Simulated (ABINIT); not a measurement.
Single-point calculation, with input and output: AlGaN2

System: AlGaN2 (P3m1, 4 atoms in the cell).
Method: Kohn-Sham DFT of a periodic cell, r2SCAN, SG15 NC PBE v1.2, no spin polarisation (ABINIT 10.8.3).

The structure derives from a Materials Project entry.

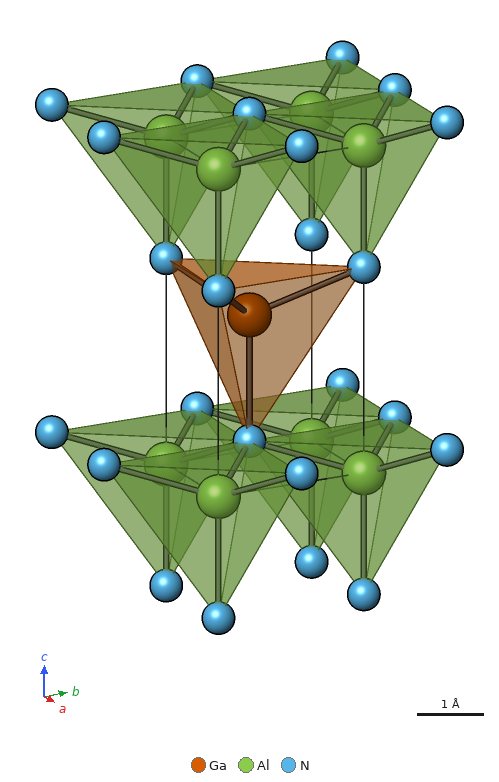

The input geometry (polyhedral view of the cell of the calculation, seen slightly off an axis; polyhedra are completed across the faces of the cell). An atom can appear more than once, as a periodic image.

Summary:

- outcome: converged
- space group (tolerance 0.01 Å): P3m1 (156)
- electrons treated: 34
- free energy: −4200.0001 eV
- Fermi energy: 6.929 eV
- gap on the k-point mesh: 3.16 eV
- pressure: −1.41 GPa
- largest force (length of the vector): 0.165 eV/Å
- hardware: 1 thread of AMD EPYC (Zen 5), 32 GiB of memory available, shared host
- wall time: 5.6 min
- peak memory: 0.16 GiB

Further notes kept with the run: usekden=1 mkcore_alt not yet in production. You have been warned! May not work with PAW or NC. Points of doubt noted for this run: cutoff too low for stress; meta gga on norm conserving file of another functional.

Input file:
```
# Pseudopotentials
pp_dirpath "./"
pseudos "Ga_ONCV_PBE-1.2.upf, Al_ONCV_PBE-1.2.upf, N_ONCV_PBE-1.2.upf"

# Structure
acell 3.1452826441 3.145282644 5.09689373 Angstrom
rprim
     1.0000000000     0.0000000000     0.0000000000
    -0.5000000000     0.8660254038     0.0000000000
     0.0000000000     0.0000000000     1.0000000000
ntypat 3
znucl 31 13 7
natom 4
typat 1 2 3 3
xred
     0.6666666667     0.3333333333     0.4971742100
     0.0000000000     0.0000000000     0.9992637700
     0.0000000000     0.0000000000     0.6281583900
     0.6666666667     0.3333333333     0.1118036400

# Plane-wave basis
ecut 1496.626244 eV

# k points
kptopt 1
ngkpt 8 8 4
nshiftk 1
shiftk 0.0 0.0 0.0

# Exchange and correlation
ixc -497498
usekden 1

# Bands and occupations
nband 21
occopt 3
tsmear 0.05 eV

# SCF cycle
nstep 100
tolvrs 1.0e-9

# Output
iomode 3
prtwf 0
prtden 0
prteig 0
prtebands 0
enunit 2
```

Command:
```bash
abinit run.abi > log 2>&1
```

What the program printed:
```
.Version 10.8.3 of ABINIT
 Symmetries : space group P3 m 1 (#156); Bravais hP (primitive hexag.)
================================================================================
 Values of the parameters that define the memory need of the present run
     intxc =       0    ionmov =       0      iscf =       7    lmnmax =       6
     lnmax =       6     mgfft =      72  mpssoang =       3    mqgrid =    3216
     natom =       4  nloc_mem =       1    nspden =       1   nspinor =       1
    nsppol =       1      nsym =       6    n1xccc =       0    ntypat =       3
    occopt =       3   xclevel =       2
       mpw =        5765          nfft =      115200          nkpt =          35
================================================================================
================================================================================

--------------------------------------------------------------------------------
------------- Echo of variables that govern the present computation ------------
--------------------------------------------------------------------------------
 -outvars: echo values of preprocessed input variables --------
            acell      5.9437227859E+00  5.9437227857E+00  9.6317332426E+00 Bohr
              amu      6.97230000E+01  2.69815390E+01  1.40067400E+01
             ecut      5.50000000E+01 Hartree
           enunit           2
              ixc     -497498
         kptrlatt        8    0    0      0    8    0      0    0    4
          kptrlen      3.85269330E+01
            natom           4
            nband          21
            ngfft          40      40      72
             nkpt          35
            nstep         100
             nsym           6
           ntypat           3
           occopt           3
           prtden           0
        prtebands           0
           prteig           0
          prtkden           1
            prtwf           0
            rprim      1.0000000000E+00  0.0000000000E+00  0.0000000000E+00
                      -5.0000000000E-01  8.6602540380E-01  0.0000000000E+00
                       0.0000000000E+00  0.0000000000E+00  1.0000000000E+00
          spgroup         156
           tolvrs      1.00000000E-09
           tsmear      1.83746611E-03 Hartree
            typat      1  2  3  3
          usekden           1
           xangst      1.5726413222E+00  9.0796489052E-01  2.5340441137E+00
                       1.5726414522E-10 -9.0796496574E-11  5.0931412439E+00
                       1.5726414522E-10 -9.0796496574E-11  3.2016565594E+00
                       1.5726413222E+00  9.0796489052E-01  5.6985127171E-01
            xcart      2.9718613933E+00  1.7158049750E+00  4.7886493658E+00
                       2.9718616388E-10 -1.7158051172E-10  9.6246420716E+00
                       2.9718616388E-10 -1.7158051172E-10  6.0502540466E+00
                       2.9718613933E+00  1.7158049750E+00  1.0768628360E+00
             xred      6.6666666670E-01  3.3333333330E-01  4.9717421000E-01
                       3.3333336091E-11 -3.3333336091E-11  9.9926377000E-01
                       3.3333336091E-11 -3.3333336091E-11  6.2815839000E-01
                       6.6666666670E-01  3.3333333330E-01  1.1180364000E-01
            znucl       31.00000   13.00000    7.00000

================================================================================

 chkinp: Checking input parameters for consistency.

================================================================================
== DATASET  1 ==================================================================

--- !DatasetInfo
iteration_state: {dtset: 1, }
dimensions: {natom: 4, nkpt: 35, mband: 21, nsppol: 1, nspinor: 1, nspden: 1, mpw: 5765, }
cutoff_energies: {ecut:  55.0, pawecutdg:  -1.0, }
electrons: {nelect:   3.40000000E+01, charge:   0.00000000E+00, occopt:   3.00000000E+00, tsmear:   1.83746611E-03, }
meta: {optdriver: 0, ionmov: 0, optcell: 0, iscf: 7, paral_kgb: 0, }
...

 Real(R)+Recip(G) space primitive vectors, cartesian coordinates (Bohr,Bohr^-1):
 R(1)=  5.9437228  0.0000000  0.0000000  G(1)=  0.1682447  0.0971361  0.0000000
 R(2)= -2.9718614  5.1474149  0.0000000  G(2)=  0.0000000  0.1942723  0.0000000
 R(3)=  0.0000000  0.0000000  9.6317332  G(3)=  0.0000000  0.0000000  0.1038235
 Unit cell volume ucvol=  2.9468102E+02 bohr^3
 Angles (23,13,12)=  9.00000000E+01  9.00000000E+01  1.20000000E+02 degrees

 getcut: wavevector=  0.0000  0.0000  0.0000  ngfft=  40  40  72
         ecut(hartree)=     55.000   => boxcut(ratio)=   2.01583

--- Pseudopotential description ------------------------------------------------
- pspini: atom type   1  psp file is ./Ga_ONCV_PBE-1.2.upf
12 -101130 2 -1 602                           pspcod,pspxc,lmax,lloc,mmax
     nproj     2     2     2

- pspini: atom type   2  psp file is ./Al_ONCV_PBE-1.2.upf
12 -101130 1 -1 602                           pspcod,pspxc,lmax,lloc,mmax
     nproj     2     2     0

- pspini: atom type   3  psp file is ./N_ONCV_PBE-1.2.upf
12 -101130 1 -1 602                           pspcod,pspxc,lmax,lloc,mmax
     nproj     2     2     0

   1.71813357E+03                                ecore*ucvol(ha*bohr**3)
--------------------------------------------------------------------------------

================================================================================

--- !BeginCycle
iteration_state: {dtset: 1, }
solver: {iscf: 7, nstep: 100, nline: 4, wfoptalg: 0, }
tolerances: {tolvrs: 1.00E-09, }
...

     iter   Etot(hartree)      deltaE(h)  residm     vres2
 ETOT  1  -153.08943303064    -1.531E+02 5.666E-01 2.757E+03
 ETOT  2  -154.06141038939    -9.720E-01 3.550E-02 2.346E+03
 ETOT  3  -154.34065902900    -2.792E-01 2.804E-02 1.135E+02
 ETOT  4  -154.34610246067    -5.443E-03 6.982E-03 1.325E+01
 ETOT  5  -154.34708301732    -9.806E-04 5.245E-03 1.729E+00
 ETOT  6  -154.34714549420    -6.248E-05 7.142E-03 1.470E-01
 ETOT  7  -154.34715472796    -9.234E-06 5.821E-03 7.520E-02
 ETOT  8  -154.34715820421    -3.476E-06 2.628E-03 3.810E-03
 ETOT  9  -154.34715830840    -1.042E-07 1.234E-03 1.190E-05
 ETOT 10  -154.34715830907    -6.627E-10 7.172E-04 5.817E-07
 ETOT 11  -154.34715830911    -4.616E-11 2.436E-04 3.061E-08
 ETOT 12  -154.34715830912    -5.485E-12 1.666E-04 2.779E-09
 ETOT 13  -154.34715830912     5.684E-14 5.427E-05 2.161E-11

 At SCF step   13       vres2   =  2.16E-11 < tolvrs=  1.00E-09 =>converged.

Result for kinetic energy density :

--------------------------------------------------------------------------------
 Total kinetic energy density [Ha/Bohr^3]
)     Maximum=    1.7264E+01  at reduced coord.    0.0000    0.0000    0.0000
)     Minimum=    3.1242E-03  at reduced coord.    0.3250    0.6500    0.8333
   Integrated=    1.0444E+02
--------------------------------------------------------------------------------

 Cartesian components of stress tensor (hartree/bohr^3)
  sigma(1 1)=  4.96702955E-05  sigma(3 2)=  0.00000000E+00
  sigma(2 2)=  4.96702961E-05  sigma(3 1)=  0.00000000E+00
  sigma(3 3)=  4.42070230E-05  sigma(2 1)= -3.64100654E-13

--- !ResultsGS
iteration_state: {dtset: 1, }
comment   : Summary of ground state results
lattice_vectors:
- [  5.9437228,   0.0000000,   0.0000000, ]
- [ -2.9718614,   5.1474149,   0.0000000, ]
- [  0.0000000,   0.0000000,   9.6317332, ]
lattice_lengths: [   5.94372,    5.94372,    9.63173, ]
lattice_angles: [ 90.000,  90.000, 120.000, ] # degrees, (23, 13, 12)
lattice_volume:   2.9468102E+02
convergence: {deltae:  5.684E-14, res2:  2.161E-11, residm:  5.427E-05, diffor: null, }
etotal    :  -1.54347158E+02
entropy   :   0.00000000E+00
fermie    :   2.54627089E-01
cartesian_stress_tensor: # hartree/bohr^3
- [  4.96702955E-05,  -3.64100654E-13,   0.00000000E+00, ]
- [ -3.64100654E-13,   4.96702961E-05,   0.00000000E+00, ]
- [  0.00000000E+00,   0.00000000E+00,   4.42070230E-05, ]
pressure_GPa:  -1.4078E+00
xred      :
- [  6.6667E-01,   3.3333E-01,   4.9717E-01, Ga]
- [  3.3333E-11,  -3.3333E-11,   9.9926E-01, Al]
- [  3.3333E-11,  -3.3333E-11,   6.2816E-01,  N]
- [  6.6667E-01,   3.3333E-01,   1.1180E-01,  N]
cartesian_forces: # hartree/bohr
- [  6.11581526E-28,  -6.40805229E-28,   4.12305517E-06, ]
- [ -5.66279191E-28,  -1.11160091E-27,   1.30266367E-03, ]
- [  6.79535029E-29,   3.00786128E-28,  -3.20726721E-03, ]
- [ -1.13255838E-28,   1.45162001E-27,   1.90048049E-03, ]
force_length_stats: {min:   4.12305517E-06, max:   3.20726721E-03, mean:   1.60363361E-03, }
...

 Integrated electronic density in atomic spheres:
 ------------------------------------------------
 Atom  Sphere_radius  Integrated_density
    1        2.00000         10.91650916
    2        2.00000          9.03350935
    3        2.00000          5.34845693
    4        2.00000          5.37143804
================================================================================

 ----iterations are completed or convergence reached----

 Mean square residual over all n,k,spin=   14.774E-08; max=  54.272E-06
 reduced coordinates (array xred) for    4 atoms
       0.666666666700      0.333333333300      0.497174210000
       0.000000000033     -0.000000000033      0.999263770000
       0.000000000033     -0.000000000033      0.628158390000
       0.666666666700      0.333333333300      0.111803640000
 rms dE/dt=  1.1139E-02; max dE/dt=  2.7647E-02; dE/dt below (all hartree)
    1      -0.000000000000      0.000000000000     -0.003284403909
    2       0.000000000000      0.000000000000     -0.015791600727
    3      -0.000000000000      0.000000000000      0.027646850477
    4       0.000000000000     -0.000000000000     -0.021549612807

 cartesian coordinates (angstrom) at end:
    1      1.57264132222393     0.90796489052095     2.53404411366670
    2      0.00000000015726    -0.00000000009080     5.09314124392916
    3      0.00000000015726    -0.00000000009080     3.20165655943789
    4      1.57264132222393     0.90796489052095     0.56985127170718

 cartesian forces (hartree/bohr) at end:
    1      0.00000000000000    -0.00000000000000     0.00000412305517
    2     -0.00000000000000    -0.00000000000000     0.00130266367120
    3      0.00000000000000     0.00000000000000    -0.00320726721146
    4     -0.00000000000000     0.00000000000000     0.00190048048510
 frms,max,avg= 1.1400051E-03 3.2072672E-03   0.000E+00  0.000E+00  3.369E-04 h/b

 cartesian forces (eV/Angstrom) at end:
    1      0.00000000000000    -0.00000000000000     0.00021201602110
    2     -0.00000000000000    -0.00000000000000     0.06698565924465
    3      0.00000000000000     0.00000000000000    -0.16492431107416
    4     -0.00000000000000     0.00000000000000     0.09772663580841
 frms,max,avg= 5.8621418E-02 1.6492431E-01   0.000E+00  0.000E+00  1.732E-02 e/A
 length scales=  5.943722785920  5.943722785731  9.631733242557 bohr
              =  3.145282644100  3.145282644000  5.096893730000 angstroms
 Fermi (or HOMO) energy (hartree) =   0.25463   Average Vxc (hartree)=  -0.44620
 Eigenvalues (hartree) for nkpt=  35  k points:
 kpt#   1, nband= 21, wtk=  0.00391, kpt=  0.0000  0.0000  0.0000 (reduced coord)
  -3.65019   -2.15170   -2.15070   -2.15070   -0.41547   -0.35961   -0.28630   -0.28630
  -0.27460   -0.27460   -0.25788   -0.05306    0.15254    0.15254    0.19050    0.19554
   0.19554    0.31166    0.42006    0.58125    0.60915
      occupation numbers for kpt#   1
   2.00000    2.00000    2.00000    2.00000    2.00000    2.00000    2.00000    2.00000
   2.00000    2.00000    2.00000    2.00000    2.00000    2.00000    2.00000    2.00000
   2.00000    0.00000    0.00000    0.00000    0.00000
 prteigrs : prtvol=0 or 1, do not print more k-points.

 Fermi (or HOMO) energy (eV) =   6.92876   Average Vxc (eV)= -12.14183
 Eigenvalues (   eV  ) for nkpt=  35  k points:
 kpt#   1, nband= 21, wtk=  0.00391, kpt=  0.0000  0.0000  0.0000 (reduced coord)
 -99.32661  -58.55066  -58.52364  -58.52364  -11.30560   -9.78536   -7.79051   -7.79051
  -7.47212   -7.47212   -7.01730   -1.44397    4.15095    4.15095    5.18389    5.32092
   5.32092    8.48060   11.43050   15.81663   16.57582
 prteigrs : prtvol=0 or 1, do not print more k-points.

--- !EnergyTerms
iteration_state     : {dtset: 1, }
comment             : Components of total free energy in Hartree
kinetic             :  1.04440106562105E+02
hartree             :  4.07851035280820E+01
xc                  : -2.15823814149616E+01
Ewald energy        : -1.04070523742658E+02
psp_core            :  5.83048597427070E+00
local_psp           : -1.20582894662135E+02
non_local_psp       : -5.91670545538220E+01
internal            : -1.54347158309119E+02
'-kT*entropy'       :  2.66251036634154E-15
total_energy        : -1.54347158309119E+02
total_energy_eV     : -4.20000014071901E+03
band_energy         : -2.33493681771691E+01
...

 Cartesian components of stress tensor (hartree/bohr^3)
  sigma(1 1)=  4.96702955E-05  sigma(3 2)=  0.00000000E+00
  sigma(2 2)=  4.96702961E-05  sigma(3 1)=  0.00000000E+00
  sigma(3 3)=  4.42070230E-05  sigma(2 1)= -3.64100654E-13

-Cartesian components of stress tensor (GPa)         [Pressure= -1.4078E+00 GPa]
- sigma(1 1)=  1.46135055E+00  sigma(3 2)=  0.00000000E+00
- sigma(2 2)=  1.46135056E+00  sigma(3 1)=  0.00000000E+00
- sigma(3 3)=  1.30061552E+00  sigma(2 1)= -1.07122111E-08

== END DATASET(S) ==============================================================
================================================================================

 -outvars: echo values of variables after computation  --------
            acell      5.9437227859E+00  5.9437227857E+00  9.6317332426E+00 Bohr
           etotal     -1.5434715831E+02
            fcart      6.1158152595E-28 -6.4080522866E-28  4.1230551660E-06
                      -5.6627919070E-28 -1.1116009068E-27  1.3026636712E-03
                       6.7953502884E-29  3.0078612773E-28 -3.2072672115E-03
                      -1.1325583814E-28  1.4516200078E-27  1.9004804851E-03
            rprim      1.0000000000E+00  0.0000000000E+00  0.0000000000E+00
                      -5.0000000000E-01  8.6602540380E-01  0.0000000000E+00
                       0.0000000000E+00  0.0000000000E+00  1.0000000000E+00
           strten      4.9670295517E-05  4.9670296065E-05  4.4207023025E-05
                       0.0000000000E+00  0.0000000000E+00 -3.6410065419E-13
           xangst      1.5726413222E+00  9.0796489052E-01  2.5340441137E+00
                       1.5726414522E-10 -9.0796496574E-11  5.0931412439E+00
                       1.5726414522E-10 -9.0796496574E-11  3.2016565594E+00
                       1.5726413222E+00  9.0796489052E-01  5.6985127171E-01
             xred      6.6666666670E-01  3.3333333330E-01  4.9717421000E-01
                       3.3333336091E-11 -3.3333336091E-11  9.9926377000E-01
                       3.3333336091E-11 -3.3333336091E-11  6.2815839000E-01
                       6.6666666670E-01  3.3333333330E-01  1.1180364000E-01
 Calculation completed.
```

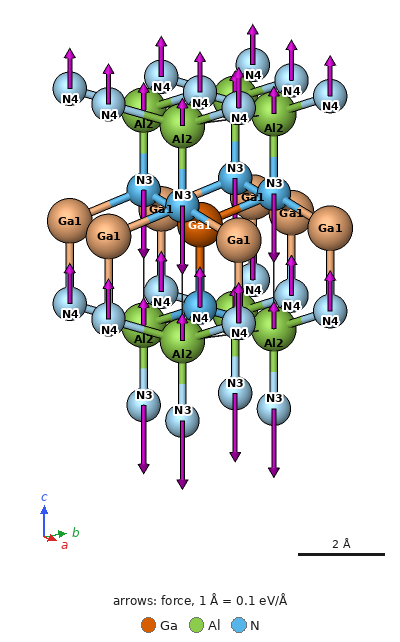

Forces on the atoms as pink arrows (ball-and-stick view of the cell of the calculation, seen slightly off an axis; neighbours outside the cell are drawn fainter; atoms are numbered from 1 in the order of the input). The largest act on N3 (0.16 eV/Å); N4 (0.10 eV/Å); Al2 (0.07 eV/Å). The geometry is not a stationary point of this energy.
